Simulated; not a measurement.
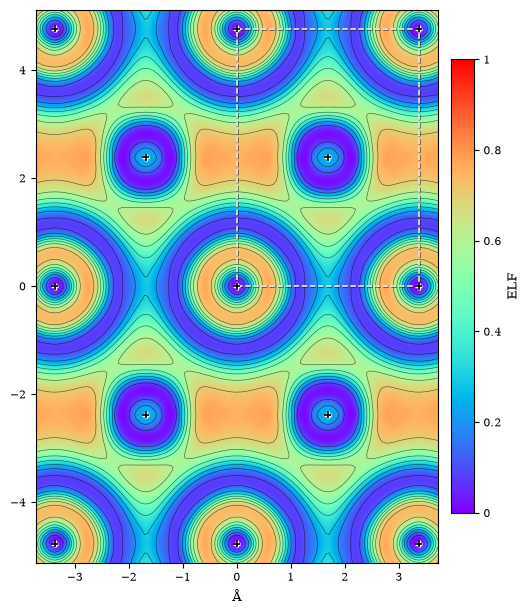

The electron localisation function on a plane through atoms (crosses mark nuclei in the plane).

Method: DFT r2SCAN, scalar-relativistic, plane waves, PAW.

Candidates:
A. ScAl, a = 3.37 Å, b = 3.37 Å, c = 3.37 Å, α = 90.00°, β = 90.00°, γ = 90.00°. Space group Pm-3m; a cell that goes back to a database of computed crystals (as listed there, or changed since), not necessarily the ambient phase.
B. AlGa3N4, a = 5.14 Å, b = 3.16 Å, c = 5.48 Å, α = 90.00°, β = 90.04°, γ = 90.00°. Space group Pm; a cell that goes back to a database of computed crystals (as listed there, or changed since), not necessarily the ambient phase.

**Which system is this?**

Candidate A: ScAl on the (101̄) plane of the conventional cell, which holds Sc and Al. Sc–Al (2.92 Å): the ELF peaks at about 0.60 in the valence shell of Al, 1.1 Å from its nucleus, and is about 0.30 at the midpoint: no localised pair shows between them.

Cost: of two timed runs behind this (r2SCAN cell relaxation; inputs of 2 to 8 atoms), the shorter needed 28 s of wall time and the longer 2.4 min, on 1 to 2 threads of Arm Neoverse V1 or Intel Xeon at 2.7 GHz. The hosts were shared, and the program was a development build.
